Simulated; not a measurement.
System: WN₂, space group P-6m2 (No. 187).

The given structure:
```xyz
3
Lattice="2.8959 0.0000 0.0000 -1.4480 2.5080 0.0000 0.0000 0.0000 3.8891" Properties=species:S:1:pos:R:3 pbc="T T T"
W     1.4480    0.8360    1.9446
N     0.0000    0.0000    3.1843
N     0.0000    0.0000    0.7049
```

Method: Born effective charges by linear response at the zone centre, in units of the proton charge, Cartesian axes of the given cell; DFT, PBEsol, plane waves, PAW. Level: PBEsol, no spin polarisation.

periodic directions 3; potentials PAW; wave cutoff 420 eV; k mesh 9×9×6.

What does the calculation give for the mean Born effective charge of each atom? The cases: W; N 1; N 2.

The largest in size is that of W, 0.11 e, and the charges add up to 0.00 e. W is the most anisotropic: its diagonal components run from −0.46 to 0.40 e. The Born charge xx, in e, is 0.399 for W, −0.200 for N 1 and −0.200 for N 2. The Born charge zz, in e, is −0.458 for W, 0.229 for N 1 and 0.229 for N 2.

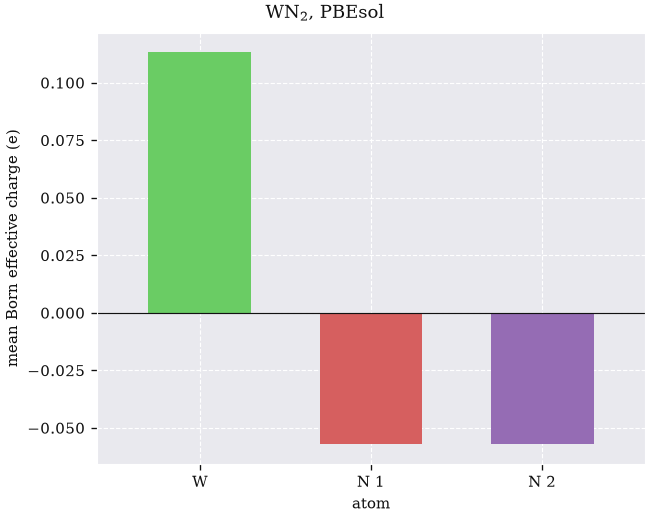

Limits of the calculation: response not fully shown to be converged on the k mesh.

Cost: the PBEsol phonon run behind this took 21 s of wall time on 2 threads of Intel Xeon 6975P-C (Granite Rapids). Launch command: `dft run input.yaml --threads 2 --pin off --max-ram 2211MiB --backend cpu --events-out ev --progress --plain --runs-dir out`. The host was shared, and the program was a development build.
